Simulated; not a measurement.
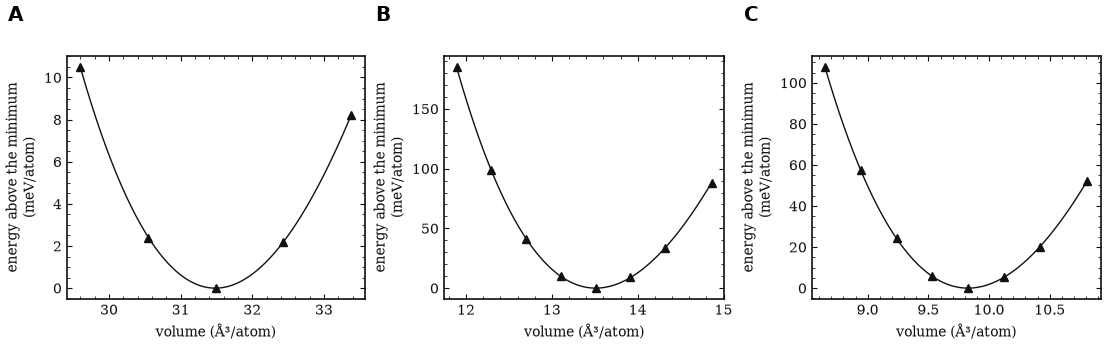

Each panel shows the energy above the minimum against volume for one of these solids: NbCr₂, Fd-3m (No. 227); ScB₂, P6/mmm (No. 191); TlInTe₂, I4/mcm (No. 140).

Method: third-order Birch-Murnaghan fit to density functional energies at scaled volumes of the given relaxed cell, shape and atoms relaxed at each volume (as far as symmetry leaves them free); energies count from the fitted minimum; plane waves with PAW datasets, Γ-centred k mesh. Level: PBEsol, no spin polarisation.

Match the panels to the solids.

Answer. A is TlInTe₂ (energy above the minimum from 0.0 meV/atom to 10.5 meV/atom, V0 31.48 Å³/atom, B0 26.1 GPa); B is NbCr₂ (energy above the minimum from 0.0 meV/atom to 185.1 meV/atom, V0 13.51 Å³/atom, B0 246 GPa); C is ScB₂ (energy above the minimum from 0.0 meV/atom to 107.7 meV/atom, V0 9.827 Å³/atom, B0 199 GPa).

For NbCr₂, limits of the calculation: no spin polarisation, a magnetic state may lie lower.

For TlInTe₂, limits of the calculation: a crossing between the sampled k points may be missed; the gap is small or closes, and spin-orbit coupling could change it; narrow smearing for a metal.

Cost: 21 of the runs behind this (inputs of 3 to 8 atoms) took 9.2 s to 2.7 min of wall time each (median 48 s), on 1 to 2 threads of various AMD EPYC and Arm Neoverse processors. The hosts were shared, and the program was a development build.
